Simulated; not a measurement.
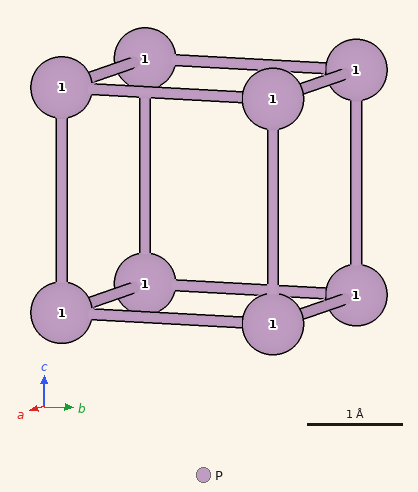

Figure 1. The input geometry (ball-and-stick view of the cell of the calculation, seen slightly off an axis; atoms are numbered from 1 in the order of the input). An atom can appear more than once, as a periodic image. Near neighbours in the periodic cell (some may lie outside the picture): P has 6 P at 2.39 Å.

# Geometry relaxation of P

System: P (1 atom in the cell).
Method: DFT PBEsol+D3(BJ), scalar-relativistic, plane waves, PAW, no spin polarisation.

The structure derives from an entry of the Crystallography Open Database. Figures and captions count atoms from 1; the log counts them from 0 in places.

## The program's output
```
Engine: dft, x86_64-unknown-linux-gnu
Pseudopotentials: kind: paw
Pseudopotential: P, paw, valence charge 5, recommended cutoff 420 eV (normal), P.paw
Functional definition: PBEsol
  exchange = pbesol_x
  correlation = pbesol_c
Crystal: 1 atoms, lattice volume = 13.684 Å³
Basis set: ecut = 420 eV, 251 PW (Γ), exchange–correlation on 32×32×32 points (8 copies of the dense FFT grid, shifted against one another)
Bands: 7, of which v1, the nominal top of the filled ones, is band 3 counted from 1 (2 counted from 0)
Symmetry: 16 space group operations
Space group: P4/mmm (ITA 123), of the structure as read, at distance tolerance 2.4e-5 Å
k-points: 550 of 5832
Non-local potential: P, projectors of the file, l = 0: 2, l = 1: 2, l = 2: 2
PAW form: soft (Blöchl's): semilocal exchange-correlation on the pseudo side does not see the compensation charge
PAW frozen core: P, regenerated for the run's functional, and the local potential with it (the file was generated under x = pbe(κ = 0.804, μ = 0.2195149727645171), c = pbe(β = 0.06672455060314922))
PAW one-centre angular grid: P, 110 points (default); XC on 64 Gauss nodes
Initial density: superposition of atomic densities (neutral atoms: chi_scale 0, normalization atom), corrected by the library's trained network
Initial wavefunctions: pseudopotential atomic-orbital guess
Functional: x = pbesol(κ = 0.804, μ = 0.12345679012345678), c = pbesol(β = 0.046)
SCF iter   1: F=—  HF=-740.459678 eV  |F-HF|=—  |Δ(HF+E_count)|=         —  Δρ=1.58e-3  dr2=1.16e-4  ethr=1.77e-3  ⟨swp⟩=5.9  Hψ=35141  notcnv=0
preconditioner: auto → none  [metal: Δε(μ)=0.063 eV  Ē_g=16.303 eV  σ=0.100 eV  W_gap=0.32  n_scr=0 (ndim 8)  ℏωp=22.4 eV  f_vac=0.000  D(μ)=0.36/eV (n_scr^D=0)]
SCF iter   2: F=—  HF=-740.459684 eV  |F-HF|=—  |Δ(HF+E_count)|=   6.93e-6  Δρ=8.36e-4  dr2=4.15e-5  ethr=2.32e-6  ⟨swp⟩=2.1  Hψ=9275  notcnv=0
SCF iter   3: F=—  HF=-740.459718 eV  |F-HF|=—  |Δ(HF+E_count)|=   3.38e-5  Δρ=1.93e-4  dr2=5.74e-6  ethr=8.30e-7  ⟨swp⟩=2.1  Hψ=4948  notcnv=0
SCF iter   4: F=—  HF=-740.459716 eV  |F-HF|=—  |Δ(HF+E_count)|=   2.45e-6  Δρ=7.02e-5  dr2=7.58e-7  ethr=1.15e-7  ⟨swp⟩=2.0  Hψ=4881  notcnv=0
iter 5 did not close the SCF: its close was put off for the readings that it lacked (scf_convergence_deferred on its scf_iter line)
SCF iter   5: F=-740.459715 eV  HF=-740.459715 eV  |F-HF|=7.81e-10  |Δ(HF+E_count)|=   3.68e-7  Δρ=3.07e-6  dr2=1.58e-9  ethr=1.52e-8  ⟨swp⟩=2.4  Hψ=5011  notcnv=0
SCF iter   6: F=-740.459715 eV  HF=-740.459715 eV  |F-HF|=1.24e-10  |Δ(HF+E_count)|=  4.26e-10  Δρ=1.17e-6  dr2=2.38e-10  ethr=3.16e-11  ⟨swp⟩=5.8  Hψ=20040  notcnv=0
SCF 1 converged in 6 iterations: F = -740.459715 eV  dr2 = 2.38e-10
  greatest PAW one-centre occupation: 0.795 electrons in one spin orbital (limit 2), on the P atom at site 0 (counted from 0), in its partial waves of l = 0
relax step   1: F+E_penalty+E_count = -740.45971545 eV  Δ(F+E_penalty+E_count) = +0.000e0 eV  max|allowed force component| = 0.000e0 eV/Å  Δτ_max = 0.0000 Å  P = -0.212 GPa  Ω = 13.684 Å³  (6 SCF iters, dr2 threshold 1.00e-7 eV, accepted)
Crystal: 1 atoms, lattice volume = 13.671 Å³
Initial density: handed on by an earlier stage of this run
Initial wavefunctions: those handed on with the density
iter 1 solved again at ethr=6.51e-9 eV; its pass at ethr=3.10e-3 eV (dr2=3.25e-7 eV) is discarded
SCF iter   1: F=—  HF=-740.459722 eV  |F-HF|=—  |Δ(HF+E_count)|=         —  Δρ=5.56e-5  dr2=3.33e-7  ethr=6.51e-9  ⟨swp⟩=2.5  Hψ=36360  notcnv=0
preconditioner: auto → none  [metal: Δε(μ)=0.059 eV  Ē_g=16.310 eV  σ=0.100 eV  W_gap=0.30  n_scr=0 (ndim 8)  ℏωp=22.5 eV  f_vac=0.000  D(μ)=0.35/eV (n_scr^D=0)]
SCF iter   2: F=-740.459731 eV  HF=-740.459731 eV  |F-HF|=1.22e-8  |Δ(HF+E_count)|=   8.55e-6  Δρ=2.65e-5  dr2=6.88e-8  ethr=2.00e-9  ⟨swp⟩=6.6  Hψ=19830  notcnv=0
SCF 2 converged in 2 iterations: F = -740.459731 eV  dr2 = 6.88e-8
relax step   2: F+E_penalty+E_count = -740.45973095 eV  Δ(F+E_penalty+E_count) = -1.550e-5 eV  max|allowed force component| = 0.000e0 eV/Å  Δτ_max = 0.0000 Å  P = -0.095 GPa  Ω = 13.671 Å³  energy of the carried Pulay correction = +3.129e-6 eV  (2 SCF iters, dr2 threshold 1.00e-7 eV, accepted)
Crystal: 1 atoms, lattice volume = 13.661 Å³
iter 1 solved again at ethr=1.12e-8 eV; its pass at ethr=3.10e-3 eV (dr2=5.59e-7 eV) is discarded
SCF iter   1: F=—  HF=-740.459728 eV  |F-HF|=—  |Δ(HF+E_count)|=         —  Δρ=7.37e-5  dr2=5.70e-7  ethr=1.12e-8  ⟨swp⟩=1.9  Hψ=35465  notcnv=0
preconditioner: auto → none  [metal: Δε(μ)=0.035 eV  Ē_g=16.318 eV  σ=0.100 eV  W_gap=0.19  n_scr=0 (ndim 8)  ℏωp=22.5 eV  f_vac=0.000  D(μ)=0.35/eV (n_scr^D=0)]
SCF iter   2: F=—  HF=-740.459737 eV  |F-HF|=—  |Δ(HF+E_count)|=   8.45e-6  Δρ=3.51e-5  dr2=1.18e-7  ethr=1.12e-8  ⟨swp⟩=1.0  Hψ=3850  notcnv=0
SCF iter   3: F=-740.459737 eV  HF=-740.459737 eV  |F-HF|=3.00e-11  |Δ(HF+E_count)|=   1.57e-8  Δρ=1.77e-6  dr2=2.61e-10  ethr=8.65e-10  ⟨swp⟩=7.1  Hψ=15472  notcnv=0
SCF 3 converged in 3 iterations: F = -740.459737 eV  dr2 = 2.61e-10
relax step   3: F+E_penalty+E_count = -740.45973685 eV  Δ(F+E_penalty+E_count) = -5.905e-6 eV  max|allowed force component| = 0.000e0 eV/Å  Δτ_max = 0.0000 Å  P = +0.002 GPa  Ω = 13.661 Å³  energy of the carried Pulay correction = +5.707e-6 eV  (3 SCF iters, dr2 threshold 4.33e-8 eV, accepted)
Initial wavefunctions: pseudopotential atomic-orbital guess (no wavefunctions were taken with the density)
iter 1 solved again at ethr=1.90e-7 eV; its pass at ethr=3.10e-3 eV (dr2=9.51e-6 eV) is discarded
SCF iter   1: F=—  HF=-740.459723 eV  |F-HF|=—  |Δ(HF+E_count)|=         —  Δρ=2.26e-6  dr2=2.62e-10  ethr=1.90e-7  ⟨swp⟩=3.2  Hψ=46350  notcnv=0
eigensolver tolerance schedule: the retry pair's looser diagonalisation over-reported the residual by 36299.27 of it (diagonalisation noise at an unbounded share of the residual, at the tolerance the schedule requests for it); recorded, not acted on — ethr = c·dr2/N_el stays at c = 1.0e-1
SCF iter   2: F=—  HF=-740.459732 eV  |F-HF|=—  |Δ(HF+E_count)|=   8.58e-6  Δρ=1.23e-6  dr2=8.69e-11  ethr=5.24e-12  ⟨swp⟩=3.1  Hψ=6397  notcnv=0
SCF iter   3: F=-740.459732 eV  HF=-740.459732 eV  |F-HF|=4.55e-13  |Δ(HF+E_count)|=  3.41e-11  Δρ=2.87e-7  dr2=2.48e-12  ethr=1.00e-12  ⟨swp⟩=5.1  Hψ=20370  notcnv=0
SCF 4 converged in 3 iterations: F = -740.459732 eV  dr2 = 2.48e-12
relax step   4: F+E_penalty+E_count = -740.45973177 eV  Δ(F+E_penalty+E_count) = +5.085e-6 eV  max|allowed force component| = 0.000e0 eV/Å  Δτ_max = 0.0000 Å  P = +0.002 GPa  Ω = 13.661 Å³  stress off target by 8.30e-3 GPa  SCF on the basis re-selected at this cell (its energy is not comparable with the rows above)  (3 SCF iters)
```

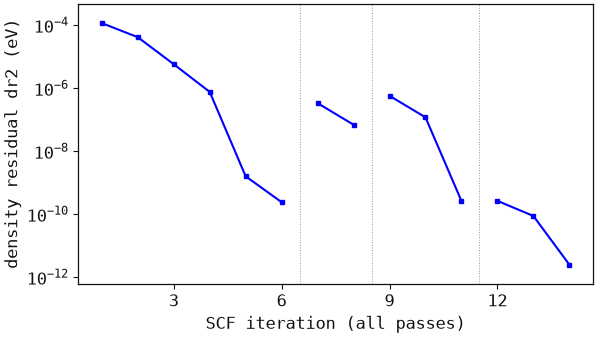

Figure 2. Convergence of the self-consistent field: density residual dr2 against the SCF iteration. The dotted lines part the SCF passes of the relaxation: geometry steps, rejected trials and re-solves on a re-selected basis. The passes take 6, 2, 3 and 3 iterations.

```
basis re-selected at this cell: Δ(F+E_penalty+E_count) = +5.085e-6 eV, ΔP = -0.001 GPa vs the last step (what re-selecting the basis moved, of the pressure what is left beyond the Pulay correction that the steps carried, after the strain that the cell walked since its last selection, with what the two solves' SCF thresholds leave and, on support functions, any second-order correction that the steps lacked; it is no measure of the basis error at this ecutwfc). This SCF's stress stands 8.30e-3 GPa from its target on what of the cell is left free (relax.cell.stress_tol is 5.00e-2 GPa) and its largest allowed force component is 0.00e0 eV/Å (relax.f_tol is 5.00e-3 eV/Å): within both
SCF converged after 3 iterations
Free energy (F): -740.459732 eV
Harris-Foulkes:  -740.459732 eV  (|F-HF|=4.55e-13)
Internal energy: -740.457964 eV  (E = F + TS)
E sigma→0 (E₀):  -740.458848 eV
Entropy (-TS):   -0.001768 eV (-1.768 meV/atom)
Fermi energy:    11.890881 eV
--- Per-component energies (eV) ---
  E_band       = 24.885421
  E_kinetic    = 73.135205
  E_local      = -21.711852  (includes V_loc(G=0)·N_el)
  E_nonlocal   = 33.539150
  E_hartree    = 5.066257
  E_xc         = -62.454862
  E_vxc        = -62.638148  (∫ρ·V_xc dr)
  E_paw        = -554.028399  (= ΣΔE_a)
  E_vpaw       = -7.571451  (= ΣTr[D̂ρ^β])
  E_aug_tail   = 0.000004  (compensation charges beyond the density's cutoff)
  E_ewald      = -213.634442
  E_disp       = -0.415121  (pairwise vdW)
  E_core_change = 0.046096  (= ΣΔE_core)
  E_smearing   = -0.001768  (= −TS)
  E_closure    = 0.000000  (closes the sum)
  Σ components = -740.459732   (vs F -740.459732, Δ=0.00e0)
--- Forces (eV/Å), atoms counted from 1 ---
  atom   1  P      0.00000000     0.00000000     0.00000000
  max |Σ_I F_I| component: 3.08e-33 eV/Å
--- Stress (GPa, compression-positive) ---
        0.006615       0.000000       0.000000
        0.000000       0.006615       0.000000
        0.000000       0.000000      -0.008295
  P = ⅓ Tr σ = 0.0016 GPa (0.016 kbar)
--- Band table (eV; the first three rows and the last of 550) ---
  k-point 0: bands = ["-5.1962", "17.3393", "17.3424", "17.3424", "18.6096", "18.6104", "26.8229"]
  k-point 1: bands = ["-5.1221", "15.7511", "17.4014", "17.4014", "18.6688", "20.0999", "27.0755"]
  k-point 2: bands = ["-4.9001", "13.6666", "17.5773", "17.5773", "18.8417", "21.8465", "27.8640"]
  k-point 549: bands = ["9.7415", "9.7415", "9.7430", "11.0993", "16.3401", "16.3412", "16.3412"]
--- Relaxed structure (3 steps of the walk, 3 accepted, 1 SCFs on fresh bases) ---
  F+E_penalty+E_count = -740.45973177 eV   max|allowed force component| = 0.000e0 eV/Å   (the final SCF, on the basis selected at the relaxed cell)
  cell:  # Å, volume = 13.6611 Å³
    - [2.3904808286995243, 3.0088957628181613e-36, 0.0]
    - [3.0088957628181613e-36, 2.3904808286995243, 0.0]
    - [0.0, 0.0, 2.390648419184815]
  atoms:
    - { symbol: P, position: [0.0, 0.0, 0.0] }
```

## Trajectory as extended XYZ (Å, eV, eV/Å), 4 frames, from step=1 to step=4
```
1
Lattice="2.3916 0.0000 0.0000 0.0000 2.3916 0.0000 0.0000 0.0000 2.3924" Properties=species:S:1:pos:R:3:forces:R:3 step=1 energy=-740.45971 pressure_GPa=-0.21
P     0.0000    0.0000    0.0000    0.0000   0.0000   0.0000
1
Lattice="2.3909 0.0000 0.0000 0.0000 2.3909 0.0000 0.0000 0.0000 2.3915" Properties=species:S:1:pos:R:3:forces:R:3 step=2 energy=-740.45973 pressure_GPa=-0.10
P     0.0000    0.0000    0.0000    0.0000   0.0000   0.0000
1
Lattice="2.3905 0.0000 0.0000 0.0000 2.3905 0.0000 0.0000 0.0000 2.3906" Properties=species:S:1:pos:R:3:forces:R:3 step=3 energy=-740.45974 pressure_GPa=0.00
P     0.0000    0.0000    0.0000    0.0000   0.0000   0.0000
1
Lattice="2.3905 0.0000 0.0000 0.0000 2.3905 0.0000 0.0000 0.0000 2.3906" Properties=species:S:1:pos:R:3:forces:R:3 step=4 energy=-740.45973 pressure_GPa=0.00
P     0.0000    0.0000    0.0000    0.0000   0.0000   0.0000
```

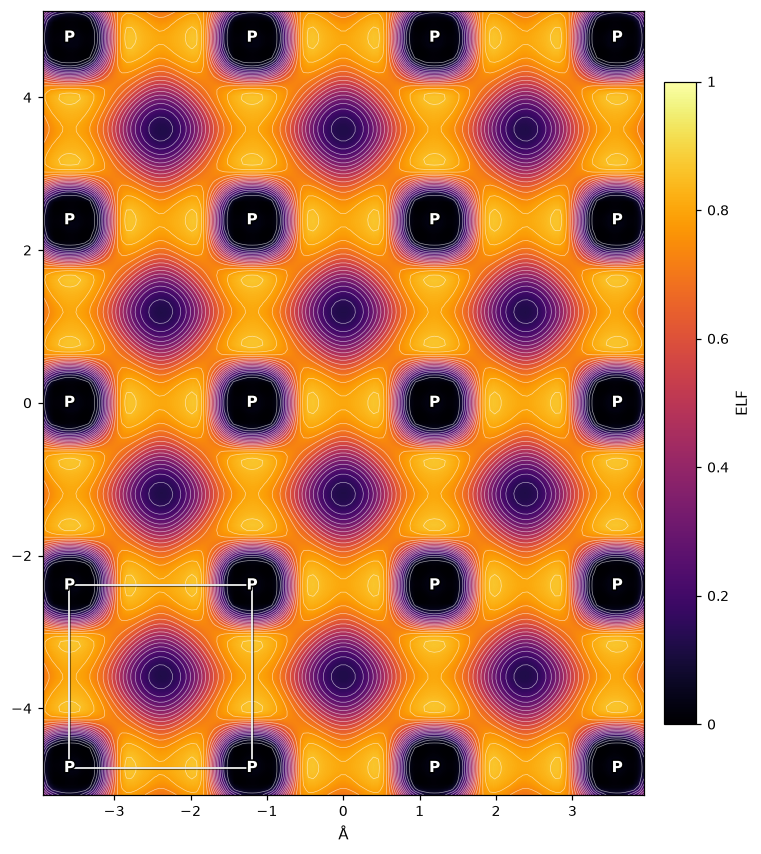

Figure 3. ELF on the (100) plane of the conventional cell. P–P (2.39 Å): the ELF peaks at about 0.85 between the atoms (a covalent bond). The plotted fields are those of the smooth pseudo-waves, so they aren't physical inside the PAW spheres.

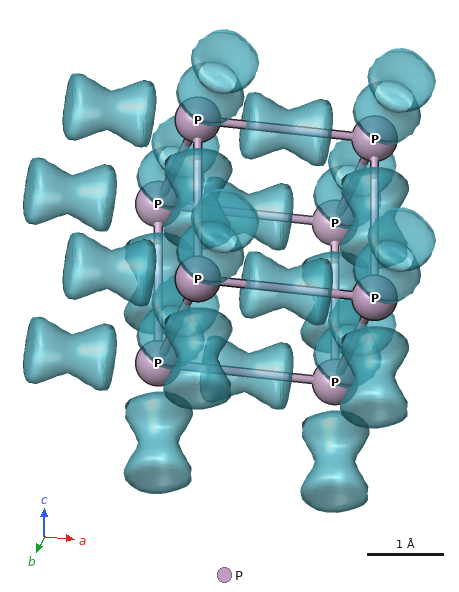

Figure 4. Isosurface of the electron localisation function at 0.75 (cyan), seen at an oblique angle. Only the valence region is drawn (cores and ρ < 0.01 e/Å³ removed). Sticks mark near contacts. The outline is the cell set on symmetry axes. The ELF exceeds this value in three regions between bonded P–P atoms (shared pairs), counted in one cell of 1 atoms.

The run was set up as follows.

## Input
```yaml
crystal:
  lattice:
    - [2.3915675699, 0.0, 0.0]
    - [0.0, 2.3915675699, 0.0]
    - [0.0, 0.0, 2.3924494063]
  atoms:
    - { symbol: P, position: [0.0, 0.0, 0.0] }
basis:
  ecutwfc: 420
kpoints:
  mp_grid: { grid: [18, 18, 18] }
hamiltonian:
  xc: pbesol
  dispersion: d3bj
scf:
  occupations: { method: gaussian, width: 0.1 }
output:
  forces: true
  stress: true
  eigenvalues: true
  write_density: true
  write_potential: true
  elf: true
  volumetric_format: npy
relax:
  adjacent_minimum: "off"
  f_tol: 0.005
  max_steps: 80
  cell: { stress_tol: 0.05 }
```

Launch command:
```bash
dft run input.yaml --threads 1 --pin off --max-ram 2560MiB --backend cpu --events-out ev --progress --plain --runs-dir out
```

## Results in brief

- outcome: converged
- space group (tolerance 0.01 Å): Pm-3m (221)
- electrons treated: 5
- free energy: −740.4597 eV
- Fermi energy: 11.891 eV
- gap on the k-point mesh: none (metallic)
- pressure: 0.00 GPa
- final volume: 13.66 Å³
- largest force (length of the vector) at the end: under 0.001 eV/Å
- final cell: a = 2.390 Å, b = 2.390 Å, c = 2.391 Å, α = 90.00°, β = 90.00°, γ = 90.00°
- hardware: 1 thread of Intel Xeon (Sapphire Rapids), 32 GiB of memory available, shared host
- wall time: 13 s
- peak memory: 0.43 GiB
